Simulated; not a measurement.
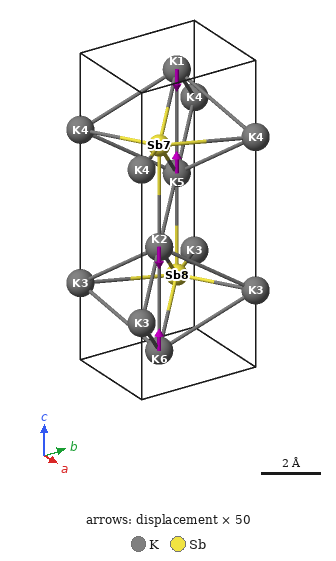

This is a relaxation of a crystal of K$_{3}$Sb (built on the database structure type). The starting structure is drawn; purple arrows show the displacements (the part carried along by the change of the cell is left out), magnified 50 times.

The picture is a ball-and-stick view of the cell of the calculation, seen slightly off an axis.

Theory: DFT, r2SCAN, plane waves, PAW. Set-up: plane-wave cutoff 500 eV; k-point mesh 6 × 6 × 2; occupations fermi dirac; smearing width 0.02 eV; no spin polarisation; cell and atoms relaxed; force threshold 0.005 eV/Å.

Question: Atoms of which element are displaced furthest, and by how much?

Answer: Potassium: up to 0.016 Å, against 0.000 Å for antimony.

Question: What did the optimiser do to the structure, and how much energy did it gain?

Answer: Over 3 accepted moves (4 points after the start) the energy falls by 1.3 meV per atom. Largest force component: 0.026 eV/Å at the start, 0.0026 eV/Å at the end. Pressure: −0.32 GPa at the start and 0.00 GPa at the end. The SCF was repeated once at an unchanged geometry on a basis and grid sized afresh for the cell, which shifted the energy by 0.1 meV per atom at most. The largest moves relative to the cell, 0.016 Å, are those of K1, K2, K5 and K6. K6 goes along +c. Sb stays in place. The volume changes by −2.6 %, with a = b 6.122 → 6.072 Å (−0.8 %), c 10.874 → 10.765 Å (−1.0 %). Among the contacts that change: K1–K5 3.673 → 3.605 Å, K1–Sb7 3.983 → 3.942 Å, K1–K4 3.983 → 3.942 Å, K3–Sb8 3.535 → 3.506 Å. The space group stays P6_3/mmc (No. 194).

The r2SCAN relaxation behind this (8 atoms in its input) needed 43 s (wall time) on 2 threads of AMD EPYC 7R13 (Zen 3), with a peak memory of 1.5 GiB. The command was `dft run input.yaml --threads 2 --pin off --max-ram 18432MiB --backend cpu --events-out ev --progress --plain --runs-dir out`. The host was shared, and the program was a development build.
